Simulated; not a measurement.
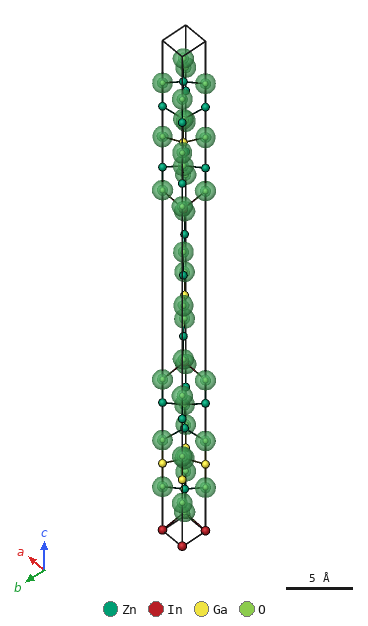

Figure. Zn3InGaO6. Isosurface of the electron localisation function at 0.75 (green), seen at an oblique angle. Only the valence region is drawn (cores and ρ < 0.01 e/Å³ removed). Sticks mark near contacts.

Space group R3m; a structure from a database of computed crystals, not necessarily the ambient phase.

Level of theory: DFT r2SCAN, scalar-relativistic, plane waves, PAW.

The calculation's input:

```
crystal:
  lattice:
    - [1.6439920639, 0.9491592607, 13.7973255381]
    - [-1.6439920639, 0.9491592607, 13.7973255381]
    - [0.0, -1.8983185213, 13.7973255381]
  atoms:
    - { symbol: Zn, position: [0.2611083826, 0.2611083826, 0.2611083826] }
    - { symbol: Zn, position: [0.7413840814, 0.7413840814, 0.7413840814] }
    - { symbol: Zn, position: [0.8656631148, 0.8656631148, 0.8656631148] }
    - { symbol: In, position: [0.0012396292, 0.0012396292, 0.0012396292] }
    - { symbol: Ga, position: [0.1368780484, 0.1368780484, 0.1368780484] }
    - { symbol: O, position: [0.9132723909, 0.9132723909, 0.9132723909] }
    - { symbol: O, position: [0.089484714, 0.089484714, 0.089484714] }
    - { symbol: O, position: [0.1845122534, 0.1845122534, 0.1845122534] }
    - { symbol: O, position: [0.8037561588, 0.8037561588, 0.8037561588] }
    - { symbol: O, position: [0.6941995174, 0.6941995174, 0.6941995174] }
    - { symbol: O, position: [0.308503709, 0.308503709, 0.308503709] }
basis:
  ecutwfc: 500
kpoints:
  mp_grid: { grid: [12, 12, 12] }
  band_path:
    path:
      - [[0.0, 0.0, 0.0], [-0.5, -0.5, -0.5], [-0.5, -0.16982165, -0.83017835]]
      - [[-0.16982165, 0.16982165, -0.5], [0.0, 0.0, -0.5], [0.0, 0.0, 0.0], [0.0, 0.33491083, -0.33491083]]
      - [[-0.33491083, 0.0, -0.66508917], [-0.5, 0.0, -0.5], [0.0, 0.0, 0.0]]
    npoints: 10
hamiltonian:
  xc: r2scan
scf:
  occupations: { method: gaussian, width: 0.02 }
  n_extra_bands: 27
output:
  forces: true
  stress: true
  eigenvalues: true
  populations: true
  dos: { projected: true, de: 0.02, nscf_kmesh: { grid: [18, 18, 18] } }
  bader: false
  write_density: true
  write_potential: true
  elf: true
  volumetric_format: npy
```

Run with:

```sh
dft run input.yaml --threads 2 --pin off --max-ram 5120MiB --backend cpu --events-out ev --progress --plain --runs-dir out
```

Below, planes, directions and counts refer to the conventional cell (a = 3.29 Å, b = 3.29 Å, c = 41.39 Å, α = 90.00°, β = 90.00°, γ = 120.00°).

**Identify the bonds, lone pairs and shells in this picture.**

The ELF exceeds this value in 18 regions wrapped around O (the valence shell of each), counted in one cell of 33 atoms. Regions shared between cells count once.

Values along the shortest contacts:
Ga–O (1.90 Å): the ELF peaks at about 0.85 in the valence shell of O, 0.6 Å from its nucleus, and is about 0.35 at the midpoint. Zn–O (1.95 Å): the ELF peaks at about 0.85 in the valence shell of O, 0.6 Å from its nucleus, and is about 0.25 at the midpoint; no shared electron pair shows on this line.

Run time: the r2SCAN single point behind this (11 atoms in its input) needed 12 min (wall time) on 2 threads of virtual AMD Turin (Zen 5), with a peak memory of 3.9 GiB. The host was shared, and the program was a development build.
